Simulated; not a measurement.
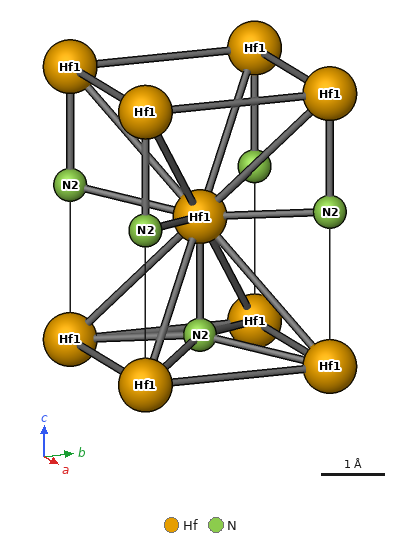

The structure as given in the input (ball-and-stick view of the cell 2 times as large as that of the calculation, set on its symmetry axes, seen slightly off an axis; atoms are numbered from 1 in the order of the input). An atom can appear more than once, as a periodic image.

## What a change does: single-point calculation on HfN

System: HfN (I4mm, 2 atoms in the cell).
Method of the first run: DFT PBEsol, scalar-relativistic, plane waves, PAW, no spin polarisation.

The structure derives from an entry of the Crystallography Open Database. Text and figures count atoms from 1; the logs count them from 0 in places.

## Input, the first run
```yaml
crystal:
  lattice:
    - [0.0, 2.2507757579, 2.2507757579]
    - [2.2507757579, 0.0, 2.2507757579]
    - [2.2507757579, 2.2507757579, 0.0]
  atoms:
    - { symbol: Hf, position: [0.0, 0.0, 0.0] }
    - { symbol: "N", position: [0.4333563108, 0.4333563108, 0.5666436892] }
basis:
  ecutwfc: 420
kpoints:
  mp_grid: { grid: [22, 22, 22] }
hamiltonian:
  xc: pbesol
scf:
  occupations: { method: gaussian, width: 0.15 }
output:
  forces: true
  stress: true
  eigenvalues: true
```

Launched with:
```bash
dft run input.yaml --threads 2 --pin off --max-ram 5120MiB --backend cpu --events-out ev --progress --plain --runs-dir out
```

Hardware: 2 threads of AMD EPYC (Zen 3), 189 GiB of memory available, shared host.

## Output, shortened to warnings, some set-up lines, iterations and results (the first run)
```
Basis set: ecut = 420 eV, 459 PW (Γ), exchange–correlation on 48×48×48 points (8 copies of the dense FFT grid, shifted against one another)
Symmetry: 8 space group operations
k-points: 834 of 10648 (time reversal used)
Initial density: superposition of atomic densities (neutral atoms: chi_scale 0, normalization atom), corrected by the library's trained network
[...]
SCF iter   1: F=—  HF=-15979.681908 eV  |F-HF|=—  |Δ(HF+E_count)|=         —  Δρ=1.29e-2  dr2=3.69e-2  ethr=1.77e-3  ⟨swp⟩=4.9  Hψ=70278  notcnv=0
SCF iter   2: F=—  HF=-15979.673134 eV  |F-HF|=—  |Δ(HF+E_count)|=   8.77e-3  Δρ=3.24e-3  dr2=2.09e-3  ethr=1.19e-4  ⟨swp⟩=1.3  Hψ=23647  notcnv=0
SCF iter   3: F=—  HF=-15979.672883 eV  |F-HF|=—  |Δ(HF+E_count)|=   2.51e-4  Δρ=1.23e-3  dr2=2.06e-4  ethr=6.74e-6  ⟨swp⟩=2.0  Hψ=19323  notcnv=0
SCF iter   4: F=—  HF=-15979.672879 eV  |F-HF|=—  |Δ(HF+E_count)|=   4.10e-6  Δρ=2.04e-4  dr2=8.12e-6  ethr=6.64e-7  ⟨swp⟩=2.6  Hψ=29378  notcnv=0
SCF iter   5: F=—  HF=-15979.672877 eV  |F-HF|=—  |Δ(HF+E_count)|=   2.39e-6  Δρ=1.08e-4  dr2=2.25e-6  ethr=2.62e-8  ⟨swp⟩=2.2  Hψ=28931  notcnv=0
SCF iter   6: F=—  HF=-15979.672876 eV  |F-HF|=—  |Δ(HF+E_count)|=   7.44e-7  Δρ=4.57e-5  dr2=4.00e-7  ethr=7.24e-9  ⟨swp⟩=2.0  Hψ=28271  notcnv=0
SCF iter   7: F=-15979.672876 eV  HF=-15979.672876 eV  |F-HF|=7.46e-9  |Δ(HF+E_count)|=   2.38e-7  Δρ=9.44e-6  dr2=1.51e-8  ethr=3.23e-10  ⟨swp⟩=6.9  Hψ=85241  notcnv=0
SCF 1 converged in 7 iterations: F = -15979.672876 eV  dr2 = 1.51e-8
SCF converged after 7 iterations
Free energy (F): -15979.672876 eV
Harris-Foulkes:  -15979.672876 eV  (|F-HF|=7.46e-9)
Internal energy: -15979.665874 eV  (E = F + TS)
E sigma→0 (E₀):  -15979.669375 eV
Entropy (-TS):   -0.007002 eV (-3.501 meV/atom)
Fermi energy:    23.865839 eV
--- Per-component energies (eV) ---
  E_band       = 188.227464
  E_kinetic    = 560.756737
  E_local      = -4730.203367  (includes V_loc(G=0)·N_el)
  E_nonlocal   = -1191.801515
  E_hartree    = 2248.157519
  E_xc         = -359.833971
  E_vxc        = -345.570567  (∫ρ·V_xc dr)
  E_paw        = -6930.731075  (= ΣΔE_a)
  E_vpaw       = 1398.727887  (= ΣTr[D̂ρ^β])
  E_aug_tail   = 0.000094  (compensation charges beyond the density's cutoff)
  E_ewald      = -5577.289485
  E_core_change = 1.279190  (= ΣΔE_core)
  E_smearing   = -0.007002  (= −TS)
  E_closure    = -0.000000  (closes the sum)
  Σ components = -15979.672876   (vs F -15979.672876, Δ=0.00e0)
--- Forces (eV/Å), atoms counted from 1 ---
  atom   1  Hf    -0.00000000    -0.00000000    -4.21160055
  atom   2  N      0.00000000     0.00000000     4.21161862
  max |Σ_I F_I| component: 1.81e-5 eV/Å
--- Stress (GPa, compression-positive) ---
        0.329860       0.000000       0.000000
        0.000000       0.329860       0.000000
        0.000000       0.000000      37.911750
  P = ⅓ Tr σ = 12.8572 GPa (128.572 kbar)
```

The second run used a changed input.

## The two runs side by side

```tsv
quantity	the first run	the second run
outcome	converged	converged
free energy per atom (eV)	−7989.8364	−7988.2815
energy per atom, smearing taken to zero (eV)	−7989.8347	−7988.2797
gap on the mesh (eV)	0.00	0.00
pressure (GPa)	12.86	17.18
largest force (eV/Å)	4.212	4.362
SCF iterations	7	8
irreducible k-points	834	834
plane waves at Γ	459	459
wall time (shared host)	34 s	76 s
```

What was changed in the input?

The change (lines with − go, lines with + come):
```diff
+  hubbard: { sites: [{ species: Hf, l: d, u_eff: 3.0 }], double_counting: fll }
```

The total energies belong to different models, so their difference says nothing on which is more stable or more accurate. The pressure goes from 12.86 to 17.18 GPa. The largest force goes from 4.212 to 4.362 eV/Å. The SCF takes 8 iterations against 7. On the same kind of shared host the second run took about 2.2 times as long. The two runs start from different initial densities, which also moves the count.

## Output, shortened to warnings, some set-up lines, iterations and results (the second run)
```
Basis set: ecut = 420 eV, 459 PW (Γ), exchange–correlation on 48×48×48 points (8 copies of the dense FFT grid, shifted against one another)
Symmetry: 8 space group operations
k-points: 834 of 10648 (time reversal used)
Initial density: superposition of atomic densities (chi_scale 0.1, normalization cell, long waves kept (reshape's long-wave potential 0.00 eV rms))
[...]
SCF iter   1: F=—  HF=-15976.617783 eV  |F-HF|=—  |Δ(HF+E_count)|=         —  Δρ=6.39e-2  dr2=7.70e-1  ethr=2.49e-3  ⟨swp⟩=1.0  Hψ=90395  notcnv=0
SCF iter   2: F=—  HF=-15976.549847 eV  |F-HF|=—  |Δ(HF+E_count)|=   6.79e-2  Δρ=3.41e-2  dr2=1.36e-1  ethr=2.49e-3  ⟨swp⟩=2.0  Hψ=24596  notcnv=0
SCF iter   3: F=—  HF=-15976.564912 eV  |F-HF|=—  |Δ(HF+E_count)|=   1.51e-2  Δρ=1.04e-2  dr2=1.42e-2  ethr=4.38e-4  ⟨swp⟩=1.0  Hψ=23309  notcnv=0
SCF iter   4: F=—  HF=-15976.565334 eV  |F-HF|=—  |Δ(HF+E_count)|=   4.22e-4  Δρ=3.40e-3  dr2=2.20e-3  ethr=4.59e-5  ⟨swp⟩=2.0  Hψ=28970  notcnv=0
SCF iter   5: F=—  HF=-15976.563131 eV  |F-HF|=—  |Δ(HF+E_count)|=   2.20e-3  Δρ=1.71e-3  dr2=5.37e-4  ethr=7.08e-6  ⟨swp⟩=2.0  Hψ=31604  notcnv=0  defer=191
SCF iter   6: F=—  HF=-15976.563097 eV  |F-HF|=—  |Δ(HF+E_count)|=   3.36e-5  Δρ=2.83e-4  dr2=1.36e-5  ethr=1.73e-6  ⟨swp⟩=2.7  Hψ=29417  notcnv=0  defer=191
SCF iter   7: F=—  HF=-15976.563095 eV  |F-HF|=—  |Δ(HF+E_count)|=   1.99e-6  Δρ=5.36e-5  dr2=4.22e-7  ethr=4.38e-8  ⟨swp⟩=2.5  Hψ=28958  notcnv=0  defer=191
SCF iter   8: F=-15976.563095 eV  HF=-15976.563095 eV  |F-HF|=2.42e-8  |Δ(HF+E_count)|=   4.00e-8  Δρ=1.10e-5  dr2=1.42e-8  ethr=3.23e-10  ⟨swp⟩=7.1  Hψ=85297  notcnv=0
SCF 1 converged in 8 iterations: F = -15976.563095 eV  dr2 = 1.42e-8
SCF converged after 8 iterations
Free energy (F): -15976.563095 eV
Harris-Foulkes:  -15976.563095 eV  (|F-HF|=2.42e-8)
Internal energy: -15976.555572 eV  (E = F + TS)
E sigma→0 (E₀):  -15976.559334 eV
Entropy (-TS):   -0.007523 eV (-3.762 meV/atom)
Fermi energy:    24.341475 eV
--- Per-component energies (eV) ---
  E_band       = 188.306493
  E_kinetic    = 560.938516
  E_local      = -4728.640458  (includes V_loc(G=0)·N_el)
  E_nonlocal   = -1191.569949
  E_hartree    = 2246.416104
  E_xc         = -359.949337
  E_vxc        = -345.689130  (∫ρ·V_xc dr)
  E_hubbard    = 3.083490  (on-site DFT+U / exact-exchange correction)
  E_vhub       = 1.817958  (the Hubbard potential's part of the band-sum identity)
  E_paw        = -6930.823737  (= ΣΔE_a)
  E_vpaw       = 1398.620116  (= ΣTr[D̂ρ^β])
  E_aug_tail   = 0.000095  (compensation charges beyond the density's cutoff)
  E_ewald      = -5577.289485
  E_core_change = 1.279190  (= ΣΔE_core)
  E_smearing   = -0.007523  (= −TS)
  E_closure    = -0.000000  (closes the sum)
  Σ components = -15976.563095   (vs F -15976.563095, Δ=0.00e0)
--- Forces (eV/Å), atoms counted from 1 ---
  atom   1  Hf     0.00000000    -0.00000000    -4.36172712
  atom   2  N      0.00000000     0.00000000     4.36173595
  max |Σ_I F_I| component: 8.83e-6 eV/Å
--- Stress (GPa, compression-positive) ---
        4.389234       0.000000       0.000000
        0.000000       4.389234       0.000000
        0.000000      -0.000000      42.766438
  P = ⅓ Tr σ = 17.1816 GPa (171.816 kbar)
Occupation matrices written to [file]
```

For both runs: Spin–orbit coupling is left out, which matters for Hf. The cell holds an odd number of electrons but the run has no spin polarisation.
